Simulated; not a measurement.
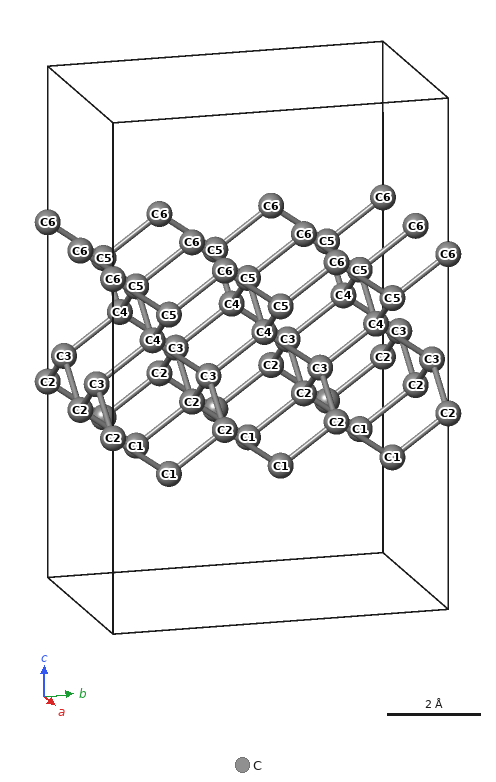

**Figure 1.** The starting structure (ball-and-stick view of the 2 × 3 repeat of the cell, with the vacuum cut short, seen slightly off an axis; atoms are numbered from 1 in the order of the input). An atom can appear more than once, as a periodic image.

## Geometry relaxation of C (part 1 of 2)

C (slab, 6 atoms in the cell), computed with DFT PBE, scalar-relativistic, plane waves, PAW, PAW set soft_1, no spin polarisation.

The structure derives from an entry of the Crystallography Open Database. The input holds or restrains some coordinates. Figures and captions count atoms from 1; the log counts them from 0 in places.

### Input file
```yaml
crystal:
  lattice:
    - [2.5254662241, 0.0, 0.0]
    - [0.0, 2.5254662241, 0.0]
    - [0.0, 0.0, 18.4644357319]
  atoms:
    - { symbol: C, position: [0.0, 0.5, 0.3791071713] }
    - { symbol: C, position: [0.0, 0.0, 0.4274643028] }
    - { symbol: C, position: [0.5, 0.0, 0.4758214343] }
    - { symbol: C, position: [0.5, 0.5, 0.5241785657] }
    - { symbol: C, position: [0.0, 0.5, 0.5725356972] }
    - { symbol: C, position: [0.0, 0.0, 0.6208928287] }
basis:
  ecutwfc: 420
kpoints:
  mp_grid: { grid: [10, 10, 1] }
hamiltonian:
  xc: pbe
  pseudopotentials: { kind: paw, paw: { folder: soft_1 } }
scf:
  occupations: { method: gaussian, width: 0.05 }
output:
  forces: true
  eigenvalues: true
relax:
  adjacent_minimum: "off"
  f_tol: 0.03
  max_steps: 50
  constraints: [{ sites: [0, 1, 2] }]
efield:
  axis: 3
  dipole_correction: true
  ramp_width: 0.04
```

Machine: 2 threads of Arm Neoverse N1, 98 GiB of memory available, shared host.

Run as:
```bash
dft run input.yaml --threads 2 --pin off --max-ram 6144MiB --backend cpu --events-out ev --progress --plain --runs-dir out
```

### The program's output
```
Engine: dft, aarch64-unknown-linux-gnu
Pseudopotentials: kind: paw
Pseudopotential: C, paw, valence charge 4, recommended cutoff 420 eV (normal), [file]
Functional definition: PBE
  parameter kappa = 0.804
  parameter beta = 0.06672455060314922
  exchange = pbe_x(kappa = kappa, mu = beta*pi^2/3)
  correlation = pbe_c(beta = beta)
Crystal: 6 atoms, lattice volume = 117.766 Å³
Basis set: ecut = 420 eV, 2301 PW (Γ), exchange–correlation on 36×36×250 points (8 copies of the dense FFT grid, shifted against one another)
Bands: 18, of which v1, the nominal top of the filled ones, is band 12 counted from 1 (11 counted from 0)
Symmetry: 4 space group operations
k-points: 36 of 100
Non-local potential: C, projectors of the file, l = 0: 2, l = 1: 2, l = 2: 1
PAW form: soft (Blöchl's): semilocal exchange-correlation on the pseudo side does not see the compensation charge
PAW one-centre angular grid: C, 110 points (default); XC on 64 Gauss nodes
Initial density: superposition of atomic densities (neutral atoms: chi_scale 0, normalization atom)
Initial wavefunctions: pseudopotential atomic-orbital guess
Functional: x = pbe(κ = 0.804, μ = 0.2195149727645171), c = pbe(β = 0.06672455060314922)
SCF iter   1: F=—  HF=-1499.188375 eV  |F-HF|=—  |Δ(HF+E_count)|=         —  Δρ=6.81e-2  dr2=4.12e0  ethr=3.10e-3  p=0.000 e·Å  D=2.57e-14 V/Å  ΔV_dip=-0.00 eV  dr2_dipole=5.67e-7  V_vac-E_F(+/−)=8.52/8.52 eV  ⟨swp⟩=8.6  Hψ=4562  notcnv=0
efield: sawtooth ramp at fractional position 0.9800 (placed from the atoms, in the widest stretch of the axis that holds none; the zero of the levels goes with the place), width 0.0400; the density the first Hamiltonian is built on has a dipole p = 0.000 e·Å; the dipole correction subtracts the counter field D = 2.57e-14 V/Å, which shifts the + side's vacuum level by -0.00 eV against the − side's; the planar-averaged density in the ramp window peaks in size at 1.2e-6 e/Å³
preconditioner: auto → LDOS  [insulator: Δε(μ)=0.056 eV  Ē_g=14.288 eV  σ=0.050 eV  W_gap=0.57  n_scr=12 (ndim 8)  ℏωp=16.8 eV  f_vac=0.578  D(μ)=1.00/eV (n_scr^D=6)  ε∞_Penn≈2.4  β→1.0]
SCF iter   2: F=—  HF=-1498.011139 eV  |F-HF|=—  |Δ(HF+E_count)|=    1.18e0  Δρ=1.81e-2  dr2=3.17e-1  ethr=3.10e-3  p=-0.000 e·Å  D=-7.60e-5 V/Å  ΔV_dip=0.00 eV  dr2_dipole=4.89e-8  V_vac-E_F(+/−)=7.85/7.84 eV  ⟨swp⟩=3.6  Hψ=1857  notcnv=0  defer=55
SCF iter   3: F=—  HF=-1497.924848 eV  |F-HF|=—  |Δ(HF+E_count)|=   8.63e-2  Δρ=6.26e-3  dr2=3.55e-2  ethr=1.32e-3  p=-0.000 e·Å  D=-9.70e-5 V/Å  ΔV_dip=0.00 eV  dr2_dipole=1.28e-6  V_vac-E_F(+/−)=7.57/7.57 eV  ⟨swp⟩=2.6  Hψ=1424  notcnv=0  defer=54
SCF iter   4: F=—  HF=-1497.915195 eV  |F-HF|=—  |Δ(HF+E_count)|=   9.65e-3  Δρ=6.87e-4  dr2=1.06e-3  ethr=1.48e-4  p=-0.000 e·Å  D=-3.26e-5 V/Å  ΔV_dip=0.00 eV  dr2_dipole=2.40e-7  V_vac-E_F(+/−)=7.61/7.61 eV  ⟨swp⟩=2.3  Hψ=1213  notcnv=0  defer=54
SCF iter   5: F=—  HF=-1497.915136 eV  |F-HF|=—  |Δ(HF+E_count)|=   5.92e-5  Δρ=1.83e-4  dr2=1.12e-4  ethr=4.42e-6  p=-0.000 e·Å  D=-7.43e-6 V/Å  ΔV_dip=0.00 eV  dr2_dipole=1.26e-7  V_vac-E_F(+/−)=7.58/7.58 eV  ⟨swp⟩=2.2  Hψ=1098  notcnv=0  defer=54
SCF iter   6: F=-1497.915139 eV  HF=-1497.915140 eV  |F-HF|=8.20e-7  |Δ(HF+E_count)|=   4.12e-6  Δρ=4.54e-5  dr2=4.79e-6  ethr=9.38e-8  p=0.000 e·Å  D=3.43e-6 V/Å  ΔV_dip=-0.00 eV  dr2_dipole=5.23e-8  V_vac-E_F(+/−)=7.56/7.56 eV  ⟨swp⟩=13.0  Hψ=4683  notcnv=0
SCF 1 converged in 6 iterations: F = -1497.915139 eV  dr2 = 4.79e-6
  greatest PAW one-centre occupation: 0.663 electrons in one spin orbital (limit 2), on the C atom at site 5 (counted from 0), in its partial waves of l = 0
relax step   1: F+E_penalty+E_count = -1497.91513885 eV  Δ(F+E_penalty+E_count) = +0.000e0 eV  max|allowed force component| = 2.434e0 eV/Å  Δτ_max = 0.0000 Å  (6 SCF iters, dr2 threshold 2.25e-5 eV, accepted)
Initial density: handed on by an earlier stage of this run
Initial wavefunctions: those handed on with the density
iter 1 solved again at ethr=4.69e-5 eV; its pass at ethr=3.10e-3 eV (dr2=1.12e-2 eV) is discarded
SCF iter   1: F=—  HF=-1498.019127 eV  |F-HF|=—  |Δ(HF+E_count)|=         —  Δρ=3.65e-3  dr2=1.11e-2  ethr=4.69e-5  p=0.000 e·Å  D=3.44e-6 V/Å  ΔV_dip=-0.00 eV  dr2_dipole=7.83e-4  V_vac-E_F(+/−)=7.51/7.51 eV  ⟨swp⟩=2.0  Hψ=3295  notcnv=0  defer=52
efield: sawtooth ramp at fractional position 0.9800 (handed on by an earlier solve), width 0.0400; the density the first Hamiltonian is built on has a dipole p = 0.000 e·Å; the dipole correction subtracts the counter field D = 3.44e-6 V/Å, which shifts the + side's vacuum level by -0.00 eV against the − side's; the planar-averaged density in the ramp window peaks in size at 1.8e-6 e/Å³
preconditioner: auto → LDOS  [metal: Δε(μ)=0.028 eV  Ē_g=14.131 eV  σ=0.050 eV  W_gap=0.29  n_scr=12 (ndim 8)  ℏωp=16.8 eV  f_vac=0.584  D(μ)=2.81/eV (n_scr^D=12)  β→1.0]
SCF iter   2: F=—  HF=-1498.017038 eV  |F-HF|=—  |Δ(HF+E_count)|=   2.09e-3  Δρ=1.11e-3  dr2=1.79e-3  ethr=4.62e-5  p=0.002 e·Å  D=3.56e-3 V/Å  ΔV_dip=-0.07 eV  dr2_dipole=1.17e-4  V_vac-E_F(+/−)=7.46/7.52 eV  ⟨swp⟩=2.2  Hψ=1111  notcnv=0  defer=52
SCF iter   3: F=—  HF=-1498.016887 eV  |F-HF|=—  |Δ(HF+E_count)|=   1.51e-4  Δρ=4.30e-4  dr2=3.58e-4  ethr=7.45e-6  p=0.003 e·Å  D=4.31e-3 V/Å  ΔV_dip=-0.08 eV  dr2_dipole=1.72e-5  V_vac-E_F(+/−)=7.45/7.53 eV  ⟨swp⟩=2.1  Hψ=1008  notcnv=0  defer=52
SCF iter   4: F=—  HF=-1498.016823 eV  |F-HF|=—  |Δ(HF+E_count)|=   6.38e-5  Δρ=2.09e-4  dr2=8.97e-5  ethr=4.17e-7  p=0.003 e·Å  D=5.36e-3 V/Å  ΔV_dip=-0.10 eV  dr2_dipole=5.37e-6  V_vac-E_F(+/−)=7.43/7.53 eV  ⟨swp⟩=12.5  Hψ=4467  notcnv=0
SCF iter   5: F=-1498.016803 eV  HF=-1498.016812 eV  |F-HF|=8.98e-6  |Δ(HF+E_count)|=   1.08e-5  Δρ=5.93e-5  dr2=1.14e-5  ethr=3.74e-7  p=0.004 e·Å  D=6.03e-3 V/Å  ΔV_dip=-0.11 eV  dr2_dipole=4.92e-8  V_vac-E_F(+/−)=7.42/7.53 eV  ⟨swp⟩=8.7  Hψ=3221  notcnv=0
SCF 2 converged in 5 iterations: F = -1498.016803 eV  dr2 = 1.14e-5
  greatest PAW one-centre occupation: 0.664 electrons in one spin orbital (limit 2), on the C atom at site 5 (counted from 0), in its partial waves of l = 0
relax step   2: F+E_penalty+E_count = -1498.01680333 eV  Δ(F+E_penalty+E_count) = -1.017e-1 eV  max|allowed force component| = 1.417e0 eV/Å  Δτ_max = 0.0591 Å  (5 SCF iters, dr2 threshold 1.00e-4 eV, accepted)
SCF iter   1: F=—  HF=-1498.056370 eV  |F-HF|=—  |Δ(HF+E_count)|=         —  Δρ=3.85e-3  dr2=2.49e-2  ethr=1.85e-4  p=0.004 e·Å  D=6.03e-3 V/Å  ΔV_dip=-0.11 eV  dr2_dipole=1.40e-3  V_vac-E_F(+/−)=7.36/7.48 eV  ⟨swp⟩=5.1  Hψ=2401  notcnv=0  defer=53
efield: sawtooth ramp at fractional position 0.9800 (handed on by an earlier solve), width 0.0400; the density the first Hamiltonian is built on has a dipole p = 0.004 e·Å; the dipole correction subtracts the counter field D = 6.03e-3 V/Å, which shifts the + side's vacuum level by -0.11 eV against the − side's; the planar-averaged density in the ramp window peaks in size at 1.8e-6 e/Å³
preconditioner: auto → LDOS  [metal: Δε(μ)=0.016 eV  Ē_g=14.156 eV  σ=0.050 eV  W_gap=0.18  n_scr=12 (ndim 8)  ℏωp=16.8 eV  f_vac=0.585  D(μ)=3.78/eV (n_scr^D=14)  β→1.0]
SCF iter   2: F=—  HF=-1498.052103 eV  |F-HF|=—  |Δ(HF+E_count)|=   4.27e-3  Δρ=1.63e-3  dr2=8.90e-3  ethr=1.04e-4  p=0.006 e·Å  D=9.72e-3 V/Å  ΔV_dip=-0.18 eV  dr2_dipole=1.11e-3  V_vac-E_F(+/−)=7.30/7.47 eV  ⟨swp⟩=2.9  Hψ=1364  notcnv=0  defer=51
SCF iter   3: F=—  HF=-1498.051588 eV  |F-HF|=—  |Δ(HF+E_count)|=   5.15e-4  Δρ=8.54e-4  dr2=2.32e-3  ethr=3.71e-5  p=0.007 e·Å  D=1.12e-2 V/Å  ΔV_dip=-0.21 eV  dr2_dipole=1.22e-5  V_vac-E_F(+/−)=7.28/7.48 eV  ⟨swp⟩=1.3  Hψ=614  notcnv=0  defer=51
SCF iter   4: F=—  HF=-1498.051231 eV  |F-HF|=—  |Δ(HF+E_count)|=   3.57e-4  Δρ=3.07e-4  dr2=4.49e-4  ethr=9.68e-6  p=0.008 e·Å  D=1.30e-2 V/Å  ΔV_dip=-0.24 eV  dr2_dipole=1.90e-5  V_vac-E_F(+/−)=7.25/7.49 eV  ⟨swp⟩=2.7  Hψ=990  notcnv=0  defer=51
SCF iter   5: F=—  HF=-1498.051187 eV  |F-HF|=—  |Δ(HF+E_count)|=   4.37e-5  Δρ=1.65e-4  dr2=1.28e-4  ethr=1.87e-6  p=0.009 e·Å  D=1.31e-2 V/Å  ΔV_dip=-0.24 eV  dr2_dipole=2.98e-5  V_vac-E_F(+/−)=7.25/7.50 eV  ⟨swp⟩=2.1  Hψ=778  notcnv=0  defer=51
SCF iter   6: F=-1498.051157 eV  HF=-1498.051176 eV  |F-HF|=1.97e-5  |Δ(HF+E_count)|=   1.06e-5  Δρ=3.80e-5  dr2=1.57e-5  ethr=4.17e-7  p=0.008 e·Å  D=1.29e-2 V/Å  ΔV_dip=-0.24 eV  dr2_dipole=5.94e-6  V_vac-E_F(+/−)=7.26/7.50 eV  ⟨swp⟩=11.6  Hψ=4194  notcnv=0
SCF 3 converged in 6 iterations: F = -1498.051157 eV  dr2 = 1.57e-5
  greatest PAW one-centre occupation: 0.667 electrons in one spin orbital (limit 2), on the C atom at site 5 (counted from 0), in its partial waves of l = 0
relax step   3: F+E_penalty+E_count = -1498.05115673 eV  Δ(F+E_penalty+E_count) = -3.435e-2 eV  max|allowed force component| = 8.474e-2 eV/Å  Δτ_max = 0.0276 Å  (6 SCF iters, dr2 threshold 1.00e-4 eV, accepted)
SCF iter   1: F=—  HF=-1498.051368 eV  |F-HF|=—  |Δ(HF+E_count)|=         —  Δρ=9.66e-4  dr2=7.23e-4  ethr=1.35e-4  p=0.008 e·Å  D=1.29e-2 V/Å  ΔV_dip=-0.24 eV  dr2_dipole=9.78e-5  V_vac-E_F(+/−)=7.26/7.50 eV  ⟨swp⟩=2.8  Hψ=1769  notcnv=0  defer=53
efield: sawtooth ramp at fractional position 0.9800 (handed on by an earlier solve), width 0.0400; the density the first Hamiltonian is built on has a dipole p = 0.008 e·Å; the dipole correction subtracts the counter field D = 1.29e-2 V/Å, which shifts the + side's vacuum level by -0.24 eV against the − side's; the planar-averaged density in the ramp window peaks in size at 1.5e-6 e/Å³
preconditioner: auto → LDOS  [metal: Δε(μ)=0.028 eV  Ē_g=14.183 eV  σ=0.050 eV  W_gap=0.30  n_scr=12 (ndim 8)  ℏωp=16.8 eV  f_vac=0.586  D(μ)=3.43/eV (n_scr^D=12)  β→1.0]
SCF iter   2: F=—  HF=-1498.051241 eV  |F-HF|=—  |Δ(HF+E_count)|=   1.26e-4  Δρ=2.39e-4  dr2=7.44e-5  ethr=3.01e-6  p=0.008 e·Å  D=1.30e-2 V/Å  ΔV_dip=-0.24 eV  dr2_dipole=3.45e-6  V_vac-E_F(+/−)=7.26/7.50 eV  ⟨swp⟩=2.6  Hψ=1483  notcnv=0  defer=53
SCF iter   3: F=—  HF=-1498.051256 eV  |F-HF|=—  |Δ(HF+E_count)|=   1.50e-5  Δρ=4.94e-5  dr2=4.21e-6  ethr=3.10e-7  p=0.008 e·Å  D=1.29e-2 V/Å  ΔV_dip=-0.24 eV  dr2_dipole=3.84e-7  V_vac-E_F(+/−)=7.26/7.50 eV  ⟨swp⟩=2.1  Hψ=1015  notcnv=0  defer=53
SCF iter   4: F=—  HF=-1498.051257 eV  |F-HF|=—  |Δ(HF+E_count)|=   4.17e-7  Δρ=2.02e-5  dr2=1.47e-6  ethr=1.76e-8  p=0.008 e·Å  D=1.29e-2 V/Å  ΔV_dip=-0.24 eV  dr2_dipole=2.21e-7  V_vac-E_F(+/−)=7.26/7.50 eV  ⟨swp⟩=2.2  Hψ=1030  notcnv=0  defer=53
SCF iter   5: F=—  HF=-1498.051257 eV  |F-HF|=—  |Δ(HF+E_count)|=   7.24e-8  Δρ=7.55e-6  dr2=1.77e-7  ethr=6.11e-9  p=0.008 e·Å  D=1.29e-2 V/Å  ΔV_dip=-0.24 eV  dr2_dipole=1.62e-8  V_vac-E_F(+/−)=7.26/7.50 eV  ⟨swp⟩=2.4  Hψ=934  notcnv=0  defer=53
SCF iter   6: F=-1498.051257 eV  HF=-1498.051257 eV  |F-HF|=3.17e-9  |Δ(HF+E_count)|=   4.45e-8  Δρ=2.84e-6  dr2=1.87e-8  ethr=4.17e-10  p=0.008 e·Å  D=1.29e-2 V/Å  ΔV_dip=-0.24 eV  dr2_dipole=7.76e-10  V_vac-E_F(+/−)=7.26/7.50 eV  ⟨swp⟩=11.9  Hψ=3621  notcnv=0
SCF 4 converged in 6 iterations: F = -1498.051257 eV  dr2 = 1.87e-8
```
